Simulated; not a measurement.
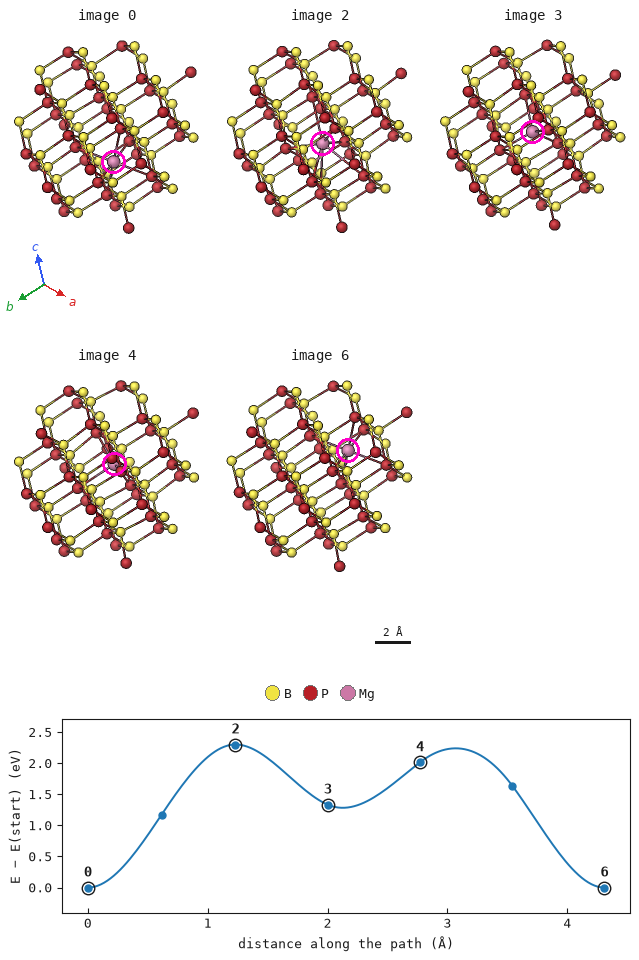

A nudged-elastic-band calculation for a defect cell of composition MgB₁₆P₁₆ (cell charge +2) (33 atoms in the cell). Images are numbered from 0 (start) to 6 (end). Style: ball-and-stick. Shown: the atoms within 5.8 Å of the middle of the path, from a free direction. The moving atom is ringed, with any periodic copies. Bonds to atoms that aren't drawn are left out.

Level of theory: DFT PBE, scalar-relativistic, plane waves, PAW. Set-up: plane-wave cutoff 420 eV; k-point mesh 2 × 2 × 2; Gaussian smearing 0.02 eV; 5 movable images; climbing image.

Read off the barrier and say what moves.

Answer. The path has more than one stage, and so few images may leave a stage unresolved. The Mg atom travels furthest, 3.22 Å from end to end, along [0 −1 1], on a path that bends up to 1.06 Å away from the straight line. At the highest image its nearest neighbour (B) is 2.08 Å away, against 2.09 Å at the start, and the surrounding atoms stand up to 0.24 Å off the mean of their end positions. The barrier is about 2.30 eV in both directions, with image 2 at the top; the ends have the same energy. The profile has 2 maxima (images 2, 4) with a dip at image 3 (+1.33 eV), so the process runs in steps. The band converged in 12 iterations. The largest component of the band force went from 42 to 0.016 eV/Å. The climbing image converged on the top of the path. Its curvatures weren't checked.

Limits of the set-up: the periodic images lie only 7.9 Å apart, so the values are limited by the cell's size; the cell is charged, on a uniform background, and energies carry no finite-size correction.

Time and hardware: a run of the PBE path search behind this (33 atoms in its input) took 3.8 min (wall time) on 4 threads of Intel Xeon Platinum 8581C (Emerald Rapids), with a peak memory of 1.9 GiB. Launch command: `dft run input.yaml --threads 4 --pin off --max-ram 8192MiB --backend cpu --events-out ev --progress --plain --runs-dir out`. The host was shared, and the program was a development build.
